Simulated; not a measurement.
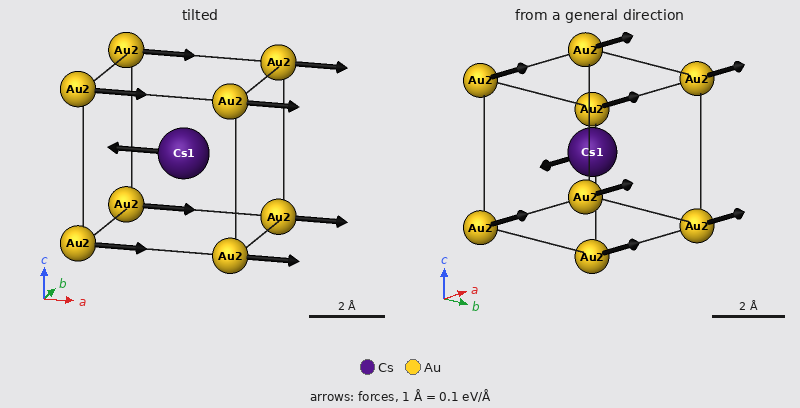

Spheres-only representation of a periodic structure, projected slightly off an axis and from a general direction. The simulation cell is outlined; an atom on or near a face, edge or corner is repeated at each equivalent position. The arrows are the computed forces on the atoms.

System: CsAu. Computational set-up: DFT r2SCAN, scalar-relativistic, plane waves, PAW, an energy cutoff of 500 eV, k-points on a 6×6×6 grid, Gaussian smearing of 0.05 eV, no spin polarisation.

> Would an optimiser stop at this geometry?

No. The atoms still feel forces of up to about 0.15 eV/Å, above a usual threshold of 0.01 to 0.03 eV/Å.

> Identify the atom with the maximum force.

Cs1 and Au2, about 0.15 eV/Å.

The structure was taken from a measured structure from the Crystallography Open Database. The cell was then strained or its atoms displaced on purpose. The program was used for an electronic-structure calculation on it.

Run time: the r2SCAN single point behind this (2 atoms in its input) needed 15 s on one thread of Arm Neoverse V1, with a peak memory of 0.5 GiB. The host was shared, so the time is rough. The program was a development build.
